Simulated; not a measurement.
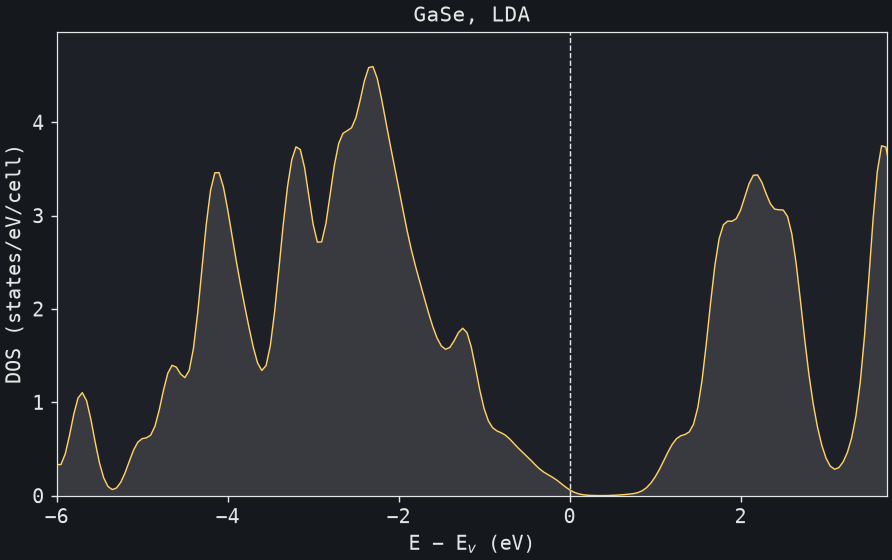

Density of states. Energies are counted from the top of the valence band. The curve is built from the levels of the k mesh with Gaussians 0.3 eV wide, which also blur the band edges.

Structure: GaSe, space group R3m, 4 atoms in the cell.

DFT, LDA, plane waves, PAW, no spin polarisation, 8×8×8 k mesh.

**Metal or insulator, going by the density of states?**

There is a gap; over the k points computed it is 0.72 eV (direct among those points).

**Where is the tallest peak of the filled states in the window?**

Within the window shown, the tallest peak of the filled states lies 2.3 eV under the valence-band top, at about 4.6 states per eV and cell.

Run time: the LDA single point behind this (4 atoms in its input) took 5.5 s on 4 threads of Arm Neoverse V2. The host was shared, so the time is rough. The program was a development build.
